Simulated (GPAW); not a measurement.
System: wurtzite ZnS, space group P6_3mc, 4 atoms in the cell.

```cif
data_structure
_symmetry_space_group_name_H-M 'P 1'
_symmetry_Int_Tables_number 1
_cell_length_a 3.8110
_cell_length_b 3.8110
_cell_length_c 6.2340
_cell_angle_alpha 90.000
_cell_angle_beta 90.000
_cell_angle_gamma 120.000
_cell_volume 78.41
loop_
_atom_site_label
_atom_site_type_symbol
_atom_site_fract_x
_atom_site_fract_y
_atom_site_fract_z
_atom_site_occupancy
Zn1 Zn 0.66667 0.33333 0.50000 1
Zn2 Zn 0.33333 0.66667 0.00000 1
S1 S 0.66667 0.33333 0.88500 1
S2 S 0.33333 0.66667 0.38500 1
```

Computed with GPAW: PBE, GPAW PAW data sets (gpaw-data 1.2.1), newer versions, no spin polarisation, no spin-orbit coupling, 6×6×3 k mesh, 600 eV cutoff.

Predict the main features of the band structure. The path is Γ–M–K–Γ–A–L–H–A|L–M|K–H.

The material is gapped. The gap along this path is 2.25 eV and direct: both edges lie at Γ. The top valence level at Γ is a single band, not degenerate (spin aside). The next level lies only 0.01 eV lower. The top valence band spans 2.2 eV and the lowest conduction band 2.8 eV. The direct gaps are 5.14 eV at L, 4.59 eV at M and 3.96 eV at A.

LDA, GGA and most meta-GGA functionals understate gaps. The usual form of ZnS is zincblende, though both occur.

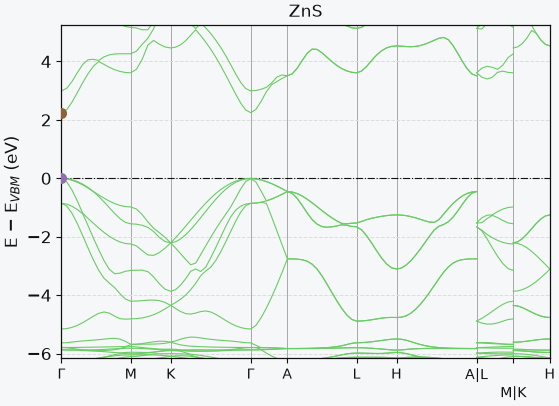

Band structure. Energies are counted from the top of the valence band.

Timing: the PBE band structure behind this (4 atoms in its input) took 3.2 min (wall time) on one thread of Arm Neoverse V1. The host was shared with other jobs, which can slow a run.
